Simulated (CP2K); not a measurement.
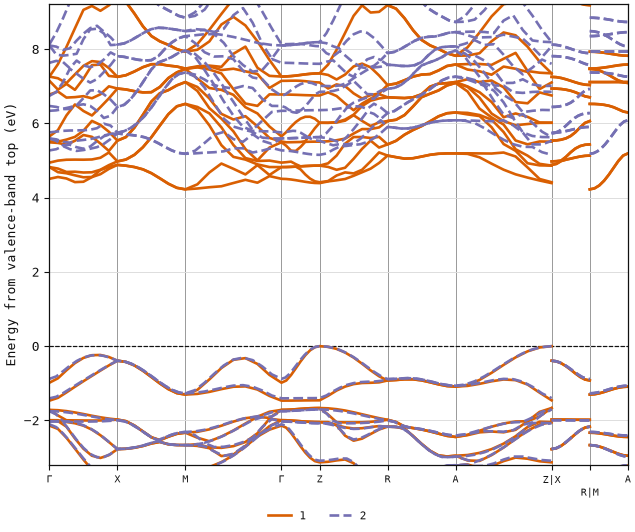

Band structures of CaHCl, space group P4/nmm (No. 129), 6 atoms in the cell (a = 3.851 Å, c = 6.861 Å (tetragonal axes)), by two methods on the same cell. Each is counted from its own valence-band top.

Q: Which curve is which? The methods: r2SCAN, LDA.

A: 1 is LDA; 2 is r2SCAN. LDA gives a gap of 4.22 eV along the path and r2SCAN gives a gap of 5.15 eV along the path.

Settings. LDA: GTH_POTENTIALS Ca GTH-PADE-q10, Cl GTH-PADE-q7, H GTH-PADE-q1; TZVP-MOLOPT-PBE-GTH basis, no spin polarisation, no spin-orbit coupling, 7×7×4 k mesh, Fermi-Dirac smearing of 0.026 eV (CP2K 2026.2). r2SCAN: POTENTIAL_UZH Ca GTH-SCAN-q10, Cl GTH-SCAN-q7, H GTH-SCAN-q1; TZVP-MOLOPT-SCAN-GTH basis, no spin polarisation, no spin-orbit coupling, 7×7×4 k mesh, Fermi-Dirac smearing of 0.026 eV (CP2K 2026.2).

Bands are joined in order of energy. The basis of atomic orbitals isn't converged, which shifts gaps and empty levels. Forces of over 1 eV/Å show positions far from the minimum, so gaps and moduli don't describe the material at rest. LDA, GGA and most meta-GGA functionals understate gaps.

Wall-clock times with 6 atoms in the input: LDA band structure, 12 s; r2SCAN band structure, 25 s. They ran on 4 MPI ranks of Arm Neoverse V1. Launch command: `OMP_NUM_THREADS=1 mpirun -n 4 cp2k.psmp -i cahcl_bands.inp -o cahcl_bands.out`. The times give a sense of scale, and aren't a controlled comparison. The hosts were shared, so the times are rough.
